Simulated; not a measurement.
# BaO (Fm-3m): cell relaxations under several functionals, by script

A script is to give cell relaxations under several functionals; the system is BaO (Fm-3m).

Program: the Python package of the program. The levels of theory stand in the script. These are calculated values, not measurements.

## (1) Starting point

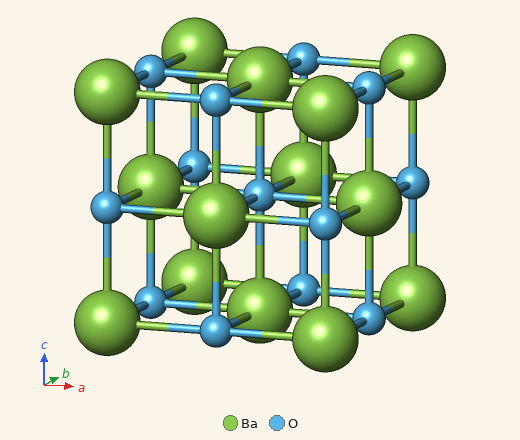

The starting structure, viewed slightly off an axis; barium green, oxygen blue. The cell is the conventional one. Atoms on cell faces are repeated.

The script holds or builds the structure itself.

## (2) The script

The input, bao_lattice.py:

```python
"""Relaxed cell of BaO under several functionals."""

import argparse
import warnings

import dft as az
import numpy as np

parser = argparse.ArgumentParser(description="Relaxed cell of BaO under several functionals.")
parser.add_argument("--kgrid", type=int, nargs=3, default=[5, 5, 5], help="k-point sampling")
parser.add_argument("--filling", required=True, help="how the bands are filled")
parser.add_argument("--scf-tol", type=float, required=True, help="SCF tolerance (eV)")
parser.add_argument("--n-empty", type=int, default=12, help="empty bands")
parser.add_argument("--cutoff", type=float, required=True, help="plane-wave cutoff (eV)")
args = parser.parse_args()

def edges_and_angles(cell):
    cell = np.asarray(cell)
    a, b, c = np.linalg.norm(cell, axis=1)
    cosines = cell[1] @ cell[2] / (b * c), cell[0] @ cell[2] / (a * c), cell[0] @ cell[1] / (a * b)
    return (a, b, c, *np.degrees(np.arccos(cosines)))

warnings.simplefilter("ignore", az.DeckWarning)

xtal = (
    az.Lattice.from_parameters(3.889087, 3.889087, 3.889087, alpha=60.0, beta=60.0, gamma=60.0)
    .atom("Ba", (0.0, 0.0, 0.0))
    .atom("O", (0.5, 0.5, 0.5))
)

base = (
    xtal.calculation()
    .kpoints(*args.kgrid, center="gamma")
    .occupations(args.filling)
    .scf(tolerance=args.scf_tol, extra_bands=args.n_empty)
    .basis(args.cutoff, xc_grid=2)
    .relax(cell=True)
)

levels = [("pbe", "d4"), ("pbesol", "none"), ("r2scan", "none")]
print("level            a       b       c    alpha   beta  gamma  V/atom  steps")
for name, dispersion in levels:
    seen = []
    run = base.functional(name, dispersion=dispersion).session().plan()
    result = run.execute(on_event=lambda e: seen.append(e) if e["event"] == "relax_step" else None)
    cell = result.lattice.cell_ang
    label = name if dispersion == "none" else f"{name}+{dispersion}"
    print("{:13s} {:7.4f} {:7.4f} {:7.4f} {:6.2f} {:6.2f} {:6.2f}".format(label, *edges_and_angles(cell)), f"{abs(np.linalg.det(cell)) / len(result.lattice.sites):7.3f} {len(seen):5d}")
```

## (3) What the engine is handed

The engine receives this input (first run):

```yaml
crystal:
  lattice:
    a: 3.889087
    b: 3.889087
    c: 3.889087
    alpha: 60.0
    beta: 60.0
    gamma: 60.0
  atoms:
    - { symbol: Ba, position: [0.0, 0.0, 0.0] }
    - { symbol: O, position: [0.5, 0.5, 0.5] }
basis:
  ecutwfc: 320.0
  xc_grid: 2
kpoints:
  mp_grid:
    grid: [5, 5, 5]
    shift: [0.0, 0.0, 0.0]
hamiltonian:
  xc: pbe
  dispersion: d4
scf:
  n_extra_bands: 12
  convergence:
    dr2_threshold: 1.0e-07
  occupations:
    method: fixed
relax:
  cell: {}
```

## (4) Running it

Started as:

```
$ python bao_lattice.py --filling fixed --scf-tol 1e-07 --cutoff 320.0
```

What it wrote:

```text
level            a       b       c    alpha   beta  gamma  V/atom  steps
pbe+d4         3.9130  3.9130  3.9130  60.00  60.00  60.00  21.182     9
pbesol         3.8814  3.8814  3.8814  60.00  60.00  60.00  20.673     6
r2scan         3.9193  3.9193  3.9193  60.00  60.00  60.00  21.286    10
```

It took 7.1 s on 1 thread of Intel Xeon 6975P-C (Granite Rapids), shared host; peak memory 0.41 GiB.

## (5) What changed from run to run

The engine's inputs for the other runs:

Run 2, against run 1:

```diff
@@ -20,2 +20,2 @@
-  xc: pbe
-  dispersion: d4
+  xc: pbesol
+  dispersion: none
```

Run 3, against run 1:

```diff
@@ -20,2 +20,2 @@
-  xc: pbe
-  dispersion: d4
+  xc: r2scan
+  dispersion: none
```

## (6) What each run gave

From the records of these 3 runs:

```
run  functional  dispersion  energy (eV/atom)  final volume (Å³/atom)  pressure (GPa)  gap on the mesh (eV)  SCF cycles in all  CPU time (s)
  1         pbe          d4        -3259.8439                   21.18            0.01                  2.28                 42           2.2
  2      pbesol        none        -3212.9140                   20.67           -0.05                  2.11                 28           1.1
  3      r2scan        none        -3267.8680                   21.29            0.02                  2.63                 45           2.9
```

Totals under unlike functionals or potentials can't be compared directly.

## (7) Path of the relaxation of run 1

The steps of the relaxation:

| step | energy from step 1 (eV/cell) | largest force component (eV/Å) | pressure (GPa) | volume (Å³) |
| --- | --- | --- | --- | --- |
| 1 | 0.0000 | 0.0000 | 1.36 | 41.59 |
| 2 | 0.1067 | 0.0000 | -4.16 | 43.77 |
| 3 | 0.0189 | 0.0000 | -0.03 | 42.11 |
| 4 | -0.0112 | 0.0000 | 0.47 | 42.11 |
| 5 | -0.0045 | 0.0000 | 0.10 | 42.29 |
| 6 | -0.0027 | 0.0000 | 0.00 | 42.33 |
| 7 | -0.0109 | 0.0000 | 0.07 | 42.33 |
| 8 | -0.0097 | 0.0000 | 0.01 | 42.36 |
| 9 | -0.0097 | 0.0000 | 0.01 | 42.36 |

Step 1 is the start. Steps 4, 7, 9 each repeat the geometry before them on a plane-wave basis chosen anew, so the energy can jump there without any move. Step 2 was tried and not accepted. The walk judges its steps with a correction for the finite basis (Pulay term) that this column leaves out, so accepted steps can climb here and lower ones be refused. The cutoff lies under the recommended one, as the log warns, so the cell and pressures carry a basis error.

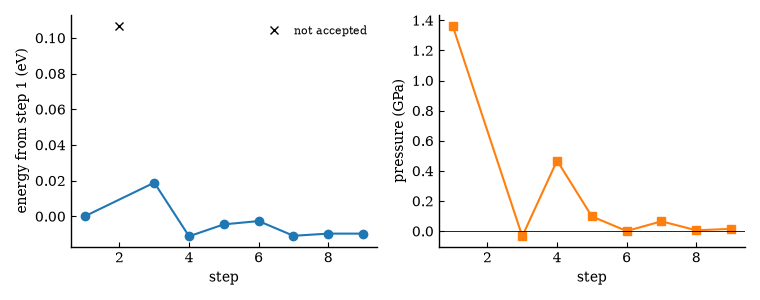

Energy and pressure along the relaxation.

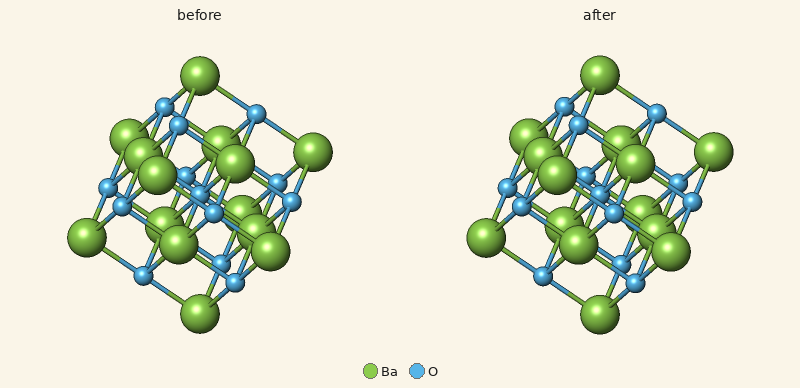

The structure before (left) and after (right) the relaxation, drawn at the same scale. The change is too small to see at this scale.

Lengths and angles in the start's conventional setting:

|  | before | after | change |
| --- | --- | --- | --- |
| a (Å) | 5.500 | 5.534 | +0.6 % |
| b (Å) | 5.500 | 5.534 | +0.6 % |
| c (Å) | 5.500 | 5.534 | +0.6 % |
| volume (Å³/atom) | 20.80 | 21.18 | +1.9 % |
| shortest distance (Å) | 2.750 | 2.767 | +0.6 % |
| space group (0.01 Å) | Fm-3m | Fm-3m | same |

The run keeps the 48 symmetry operations of the start, so it could not have lowered the symmetry.

## (8) Path of the relaxation of run 3

The steps of the relaxation:

```csv
step,E - E(step 1) (eV/cell),largest force component (eV/Å),pressure (GPa),volume (Å³)
1,0.0000,0.0000,1.86,41.59
2,0.1508,0.0000,-5.85,44.59
3,0.0222,0.0000,-0.06,42.28
4,0.0214,0.0000,0.00,42.26
5,-0.0114,0.0000,0.60,42.26
6,-0.0036,0.0000,0.11,42.48
7,-0.0018,0.0000,0.00,42.53
8,-0.0066,0.0000,0.09,42.53
9,-0.0050,0.0000,0.01,42.57
10,-0.0050,0.0000,0.02,42.57
```

Step 1 is the start. Steps 5, 8, 10 each repeat the geometry before them on a plane-wave basis chosen anew, so the energy can jump there without any move. Step 2 was tried and not accepted. The walk judges its steps with a correction for the finite basis (Pulay term) that this column leaves out, so accepted steps can climb here and lower ones be refused. The cutoff lies under the recommended one, as the log warns, so the cell and pressures carry a basis error.

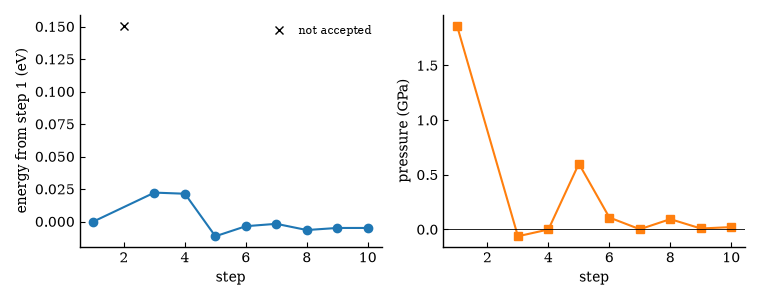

Energy and pressure along the relaxation.

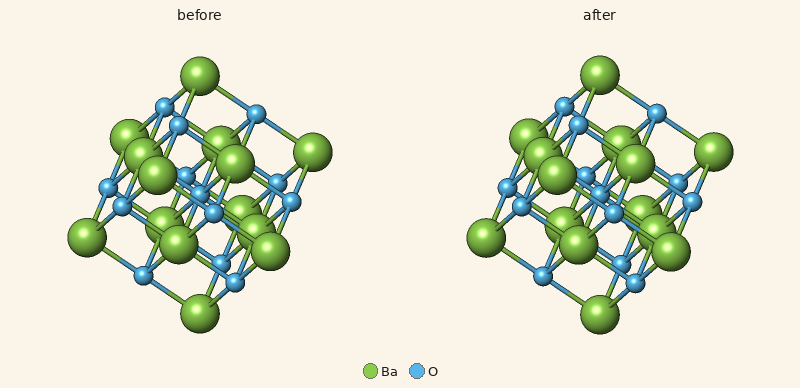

The structure before (left) and after (right) the relaxation, drawn at the same scale. The change is too small to see at this scale.

Lengths and angles in the start's conventional setting:

|  | before | after | change |
| --- | --- | --- | --- |
| a (Å) | 5.500 | 5.543 | +0.8 % |
| b (Å) | 5.500 | 5.543 | +0.8 % |
| c (Å) | 5.500 | 5.543 | +0.8 % |
| volume (Å³/atom) | 20.80 | 21.29 | +2.3 % |
| shortest distance (Å) | 2.750 | 2.771 | +0.8 % |
| space group (0.01 Å) | Fm-3m | Fm-3m | same |

Forces and stress were held to the start's 48 operations: a distortion of lower symmetry was not tested.

## (9) Outcome

| quantity | value |
| --- | --- |
| runs compared | 3 |
| BaO (run 1): relaxed volume, space group | 21.18 Å³/atom, Fm-3m |
| BaO (run 2): relaxed volume, space group | 20.67 Å³/atom, Fm-3m |
| BaO (run 3): relaxed volume, space group | 21.29 Å³/atom, Fm-3m |

Runs 1, 2, 3: each has a cutoff under the recommended one, so what rests on them isn't a property of the system. From smallest to largest: PBEsol (20.67 Å³ an atom, -0.6 % against the start), PBE+D4 (21.18 Å³ an atom, +1.9 % against the start) and r2SCAN (21.29 Å³ an atom, +2.3 % against the start). The spread is 3.0 % in volume. Caveats:
- The cutoff lies under the one recommended for these potentials.
- Forces vanish by symmetry, so the ions can't move, and the end may be a saddle.
- The program warned that this SCF threshold is loose for forces or stresses.
- Edges and angles that the script prints are those of the cell as typed, here a primitive one.
- The script silences the warnings on its input, which a real study should read.
